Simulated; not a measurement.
System: ScAl, space group Pm-3m (No. 221).

Starting cell:
```
CELL_PARAMETERS angstrom
3.36910 0.00000 0.00000
0.00000 3.36910 0.00000
0.00000 0.00000 3.36910
ATOMIC_POSITIONS crystal
Sc 0.50000 0.50000 0.50000
Al 0.00000 0.00000 0.00000
```

Computed with an electronic-structure code: one atom of a crystal moved over a plane, all else fixed, by plane-wave density functional theory with PAW datasets, free energies less that of the undisturbed cell. Level: r2SCAN, no spin polarisation.

- wave cutoff: 500 eV
- k mesh: 18×18×18
- occupations: Gaussian
- smearing width: 0.15 eV
- k shift: (0, 0, 0) (mesh steps)
- start: relaxed
- moved atom: 1
- direction 1: (0.7071, 0.7071, 0) (Cartesian unit vector)
- direction 2: (0, 0, 1) (Cartesian unit vector)

Describe the result: the map of the energy change over displacement d2 and displacement d1. The grid: displacement d2 −0.6, −0.3, 0, 0.3, 0.6 Å; displacement d1 −0.6, −0.3, 0, 0.3, 0.6 Å.

At the origin the energy is lower than all eight neighbouring grid points, so a minimum lies at or close to the given structure. The energy change is least, 0.00 eV/cell, at displacement d2 of 0 Å and displacement d1 of 0 Å, and largest, 2.65 eV/cell, at displacement d2 of −0.6 Å and displacement d1 of −0.6 Å (and at equivalent points).

Energy change (eV/cell); rows displacement d1 (Å), columns displacement d2 (Å):
```
      -0.6  -0.3     0   0.3   0.6
-0.6  2.65  1.49  1.09  1.49  2.65
-0.3  1.33  0.53  0.25  0.53  1.33
   0  0.93  0.24  0.00  0.24  0.93
 0.3  1.33  0.53  0.25  0.53  1.33
 0.6  2.65  1.49  1.09  1.49  2.65
```

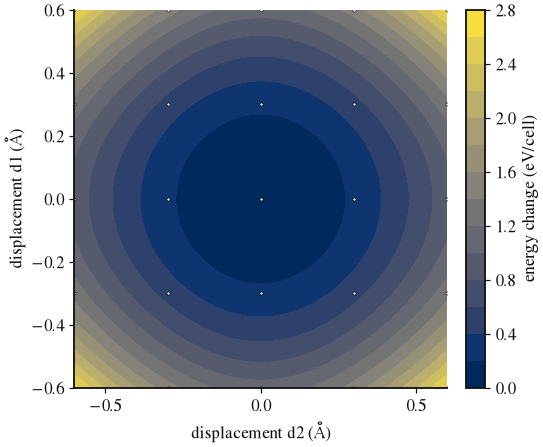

Time and hardware: 9 of the runs behind this (r2SCAN single point; inputs of 2 atoms) needed 3.8 to 51 s of wall time each (median 24 s), on 1 to 2 threads of AMD EPYC 9R45 (Zen 5) or virtual AMD Turin (Zen 5). Launch command of the longest: `dft run input.yaml --threads 2 --pin off --max-ram 5120MiB --backend cpu --events-out ev --progress --plain --runs-dir out`. The hosts were shared, so the times are rough. The program was a development build.
